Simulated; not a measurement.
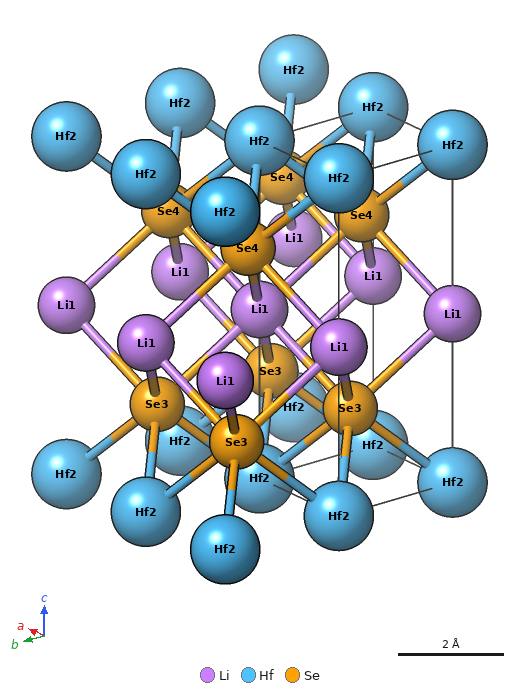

Reference structure: a symmetric starting cell of LiHfSe$_{2}$. A ball-and-stick model of the cell of the calculation, repeated 2 × 2 × 1 with one cell outlined, seen from a free direction.

Theory: DFT PBEsol, scalar-relativistic, plane waves, PAW. (plane-wave cutoff 420 eV; k-point mesh 12 × 12 × 6; occupations gaussian; smearing width 0.1 eV; no spin polarisation)

The variant: A single atom, Se3, is moved by 0.37 Å along +c. No relaxation follows. The starting cell wasn't computed here and needn't be at equilibrium, so the pressure needn't be due to the change alone.

Question: Predict the response.

Answer: Near-neighbour distances before and after: Hf–Se 2.695 → 2.695 to 2.938 Å, Li–Se 2.709 → 2.496 to 2.709 Å. The space group (tolerance 0.01 Å) goes from P-3m1 (No. 164) to P3m1 (No. 156). The pressure is −5.6 GPa (not all of it need come from the change, since the unchanged cell can be under pressure at this level too). The principal stresses (compression positive) are −8.8 GPa along c and −3.9 GPa across it. The largest force is 2.5 eV/Å, on Se3, along −c. The forces mostly point back along the displacements (cosine −0.80).

Drawn alike, the variant:

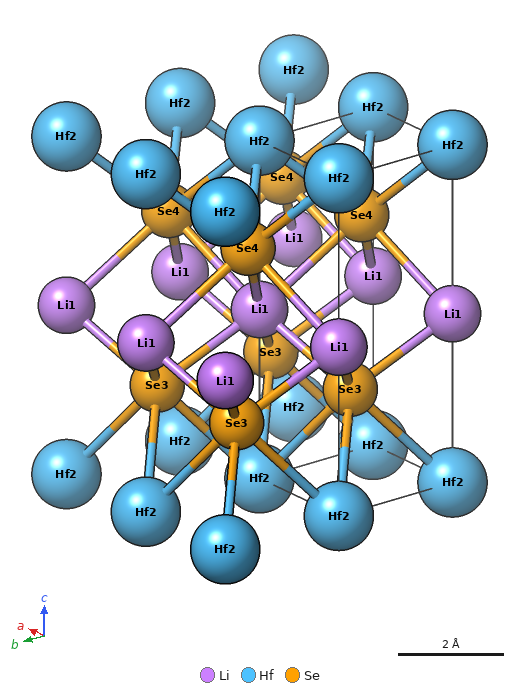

The PBEsol single point behind this (4 atoms in its input) took 18 s of wall time on one thread (processor not recorded). The program was a development build.
